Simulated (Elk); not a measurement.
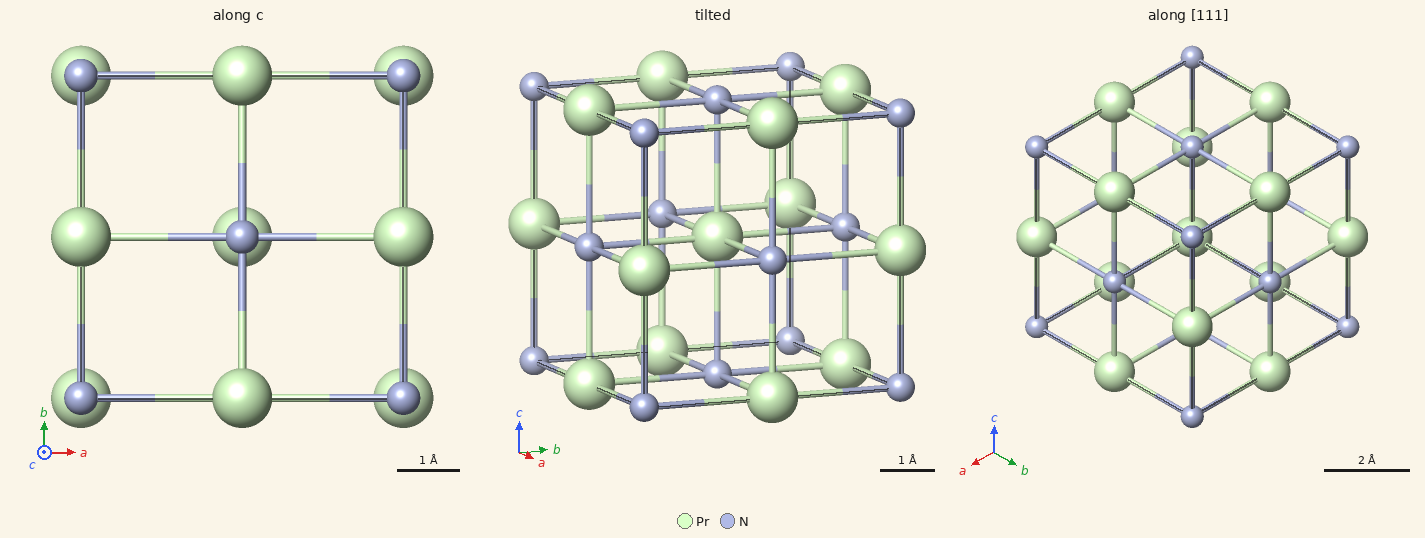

An orthographic ball-and-stick view of the structure, along the c axis, slightly off an axis and along [111]. The parallelepiped is the conventional unit cell.

Connected in the drawing: N–Pr up to 3.28 Å (cut-off distances).

### Work out the formula from the picture.

PrN. The cell holds 4 Pr, 4 N, counting shared atoms by their share.

### To which lattice type does it belong?

Face-centred cubic.

### Name the space group.

Fm-3m (No. 225), with Pr on 4b and N on 4a.

### What structure family is shown?

Rock salt (NaCl type).

### What is the topology of the bonding, in broad terms?

The bonds build a three-dimensional framework.

Source of the structure: a structure listed in the Materials Project. Earlier steps of the study may have refined or changed the cell and positions. A calculation with Elk used it as input.

Run time: the Elk run behind this (2 atoms in its input) took 6.2 min on one thread (processor not recorded).
